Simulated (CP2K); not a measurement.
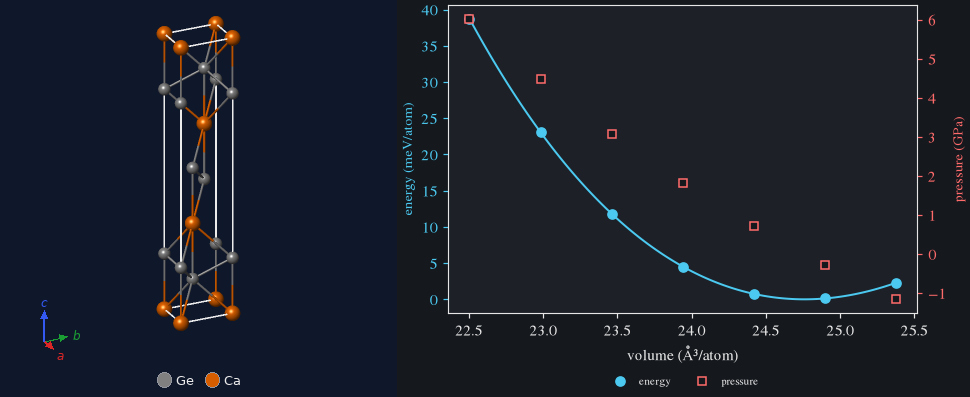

The picture above shows the energy and pressure against volume for CaGe₂, space group R-3m (No. 166). The conventional cell is drawn beside the plot.

The given structure:
```
Ge Ca
1.0
     5.72759    0.00000    0.00000
     4.34799    3.72831    0.00000
     4.34799    1.60890    3.36329
Ge Ca
2 1
Direct
  0.20148 0.20148 0.20148
  0.79852 0.79852 0.79852
  0.00000 0.00000 0.00000
```

Computed with CP2K 2026.2: DFT in Gaussian orbitals with a plane-wave density, no spin polarisation; energies at scaled volumes of the given cell, shape and fractions fixed, counted from the fit's minimum, third-order Birch-Murnaghan fit. Level: PBE.

- k mesh: 8×8×8
- occupations: Fermi–Dirac
- smearing width: 0.05 eV
- potentials: GTH PBE with UZH TZVP basis
- density cutoff: 6123 eV
- program settings: ngrids 5, basis sets Ge TZVP-MOLOPT-PBE-GTH-q4, basis sets Ca TZVP-MOLOPT-PBE-GTH-q10, cutoff ry 450 Ry, rel cutoff ry 60 Ry

**Give the fitted equation-of-state parameters.**

A third-order Birch–Murnaghan fit gives V0 = 24.76 Å³/atom, B0 = 50 GPa and B′ = 4.9.

**Read off the course of the pressure.**

It falls from 6.03 GPa at volume 22.50 Å³/atom to −1.16 GPa at 25.38 Å³/atom, and changes sign near 24.77 Å³/atom.

Keep in mind: shape and atomic fractions are frozen while scaling, which makes layered, chain and framework solids too stiff.

Time and hardware: the PBE equation of state behind this (3 atoms in its input) took 4.5 min on one thread of Arm Neoverse V1. The host was shared with other jobs.
